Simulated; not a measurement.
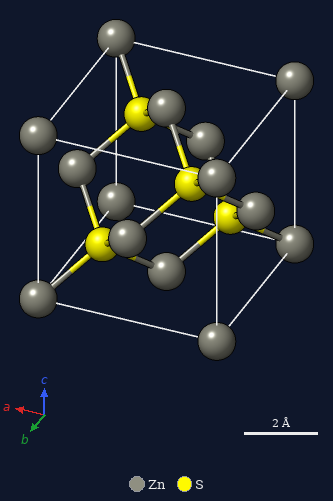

Lattice vibrations of crystalline ZnS relaxed at −1 GPa, space group F-43m (No. 216), at the zone centre. The picture is a ball-and-stick view of the conventional cell (4 times the calculation's cell), seen from a free direction. Lengths and directions refer to the drawn axes.

The calculation used DFT PBEsol, scalar-relativistic, plane waves, PAW.

The input:
```yaml
crystal:
  lattice:
    - [0.0, 2.6897707759, 2.6897707759]
    - [2.6897707759, 0.0, 2.6897707759]
    - [2.6897707759, 2.6897707759, 0.0]
  atoms:
    - { symbol: Zn, position: [0.0, 0.0, 0.0] }
    - { symbol: S, position: [0.75, 0.75, 0.75] }
basis:
  ecutwfc: 420
kpoints:
  mp_grid: { grid: [10, 10, 10] }
hamiltonian:
  xc: pbesol
scf:
  occupations: { method: fixed }
output:
  eigenvalues: true
phonons:
  method: dfpt
  dielectric: true
  rigid_motions: translations
  eigenvectors: true
```

Command:
```bash
dft run input.yaml --threads 1 --pin off --max-ram 3072MiB --backend cpu --events-out ev --progress --plain --runs-dir out
```

Frequencies are those without the non-analytic (LO–TO) term.

Question: List the optical modes.

Answer: The calculation's cell holds 2 atoms, so there are 3 optical modes, in 1 level. The optical modes span T₂. No level is unstable.

```tsv
level	symmetry	frequency (cm⁻¹)	activity
1	T₂	272	infrared- and Raman-active
```

The modes drawn as arrows (one member of each degenerate set):

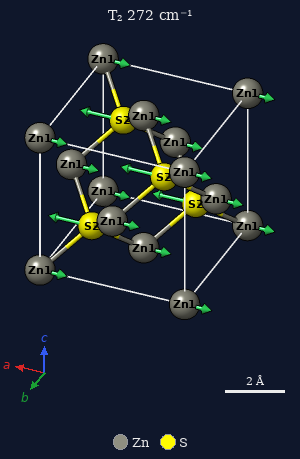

Timing: the PBEsol phonon run behind this took 26 s of wall time on one thread of AMD EPYC 9R45 (Zen 5), with a peak memory of 0.68 GiB. The host was shared, so the time is rough. The program was a development build.
